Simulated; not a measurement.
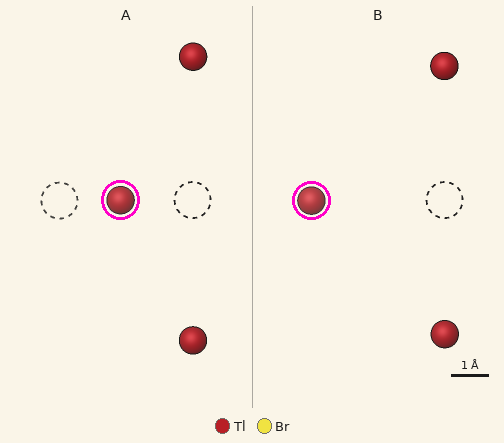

A vacancy jump of thallium in TlBr (Pm-3m phase), in a cell of charge −1 (on a uniform background) with 23 atoms, whose images lie 9.7 Å apart. One frame is the relaxed vacancy; in the other the neighbouring Tl atom (ringed) was set half-way along its jump of 3.98 Å and all atoms were relaxed in the symmetry of that start. Dashed circles mark empty sites. Style: ball-and-stick. Shown: the slice 3.8 Å thick through the jump, out to 4.4 Å from its middle, across the jump.

Computed with DFT PBE+D3(BJ), scalar-relativistic, plane waves, PAW. (plane-wave cutoff 420 eV; k-point mesh 4 × 4 × 4; occupations gaussian; smearing width 0.05 eV; no spin polarisation; atoms relaxed in a fixed cell; force threshold 0.02 eV/Å).

Q: Which frame is the half-way one, and how far apart are the two in energy?

A: Frame A is the half-way start after relaxation. It lies 0.48 eV above the relaxed vacancy. The atom stays half-way, on the straight line. The symmetry of the start was kept and can hold it there, so for a path with one hump at the middle this is the barrier or an upper bound to it. There it has 4 Br as nearest neighbours, the closest at 3.10 Å. The gap on the mesh is 2.06 eV with the relaxed vacancy and 2.10 eV half-way.

Limits of the set-up: the cell is charged, on a uniform background, and energies carry no finite-size correction.

Timing: of two of the runs behind this (PBE+D3(BJ) relaxation; inputs of 23 atoms), the shorter took 2.5 min of wall time and the longer 3.7 min, on 4 threads of Intel Xeon 6975P-C (Granite Rapids). Launch command: `dft run input.yaml --threads 4 --pin off --max-ram 9216MiB --backend cpu --events-out ev --progress --plain --runs-dir out`. The hosts were shared, so the times are rough. The program was a development build.
